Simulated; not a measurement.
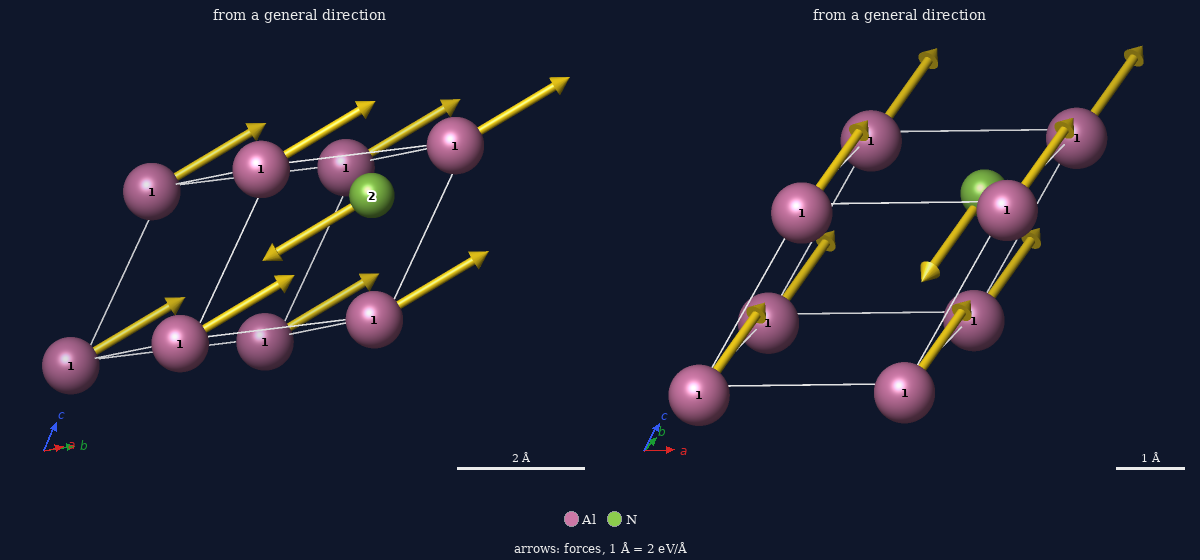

Drawn in the spheres-only manner and seen from two general directions. Atoms at the boundary of the simulation cell (the box) are drawn once for each face, edge or corner they touch. The arrows are the computed forces on the atoms.

System: AlN. Level of theory and settings: DFT PBE, scalar-relativistic, plane waves, PAW, 420 eV cutoff, a 10×10×10 sampling of the Brillouin zone, Gaussian smearing of 0.05 eV, no spin polarisation.

**Judging by the arrows, is the geometry relaxed?**

No. The atoms still feel forces of up to about 3.4 eV/Å, far above a usual threshold of 0.01 to 0.03 eV/Å.

**Which atom feels the largest force?**

Al1 and N2, about 3.4 eV/Å.

Origin of the cell: a structure listed in the Materials Project. The cell was then strained or its atoms displaced on purpose. It went into a calculation with the program.

Run time: the PBE single point behind this (2 atoms in its input) took 3 s on 2 threads of Intel Xeon Platinum 8488C (Sapphire Rapids), with a peak memory of 0.47 GiB. The host was shared, and the program was a development build.
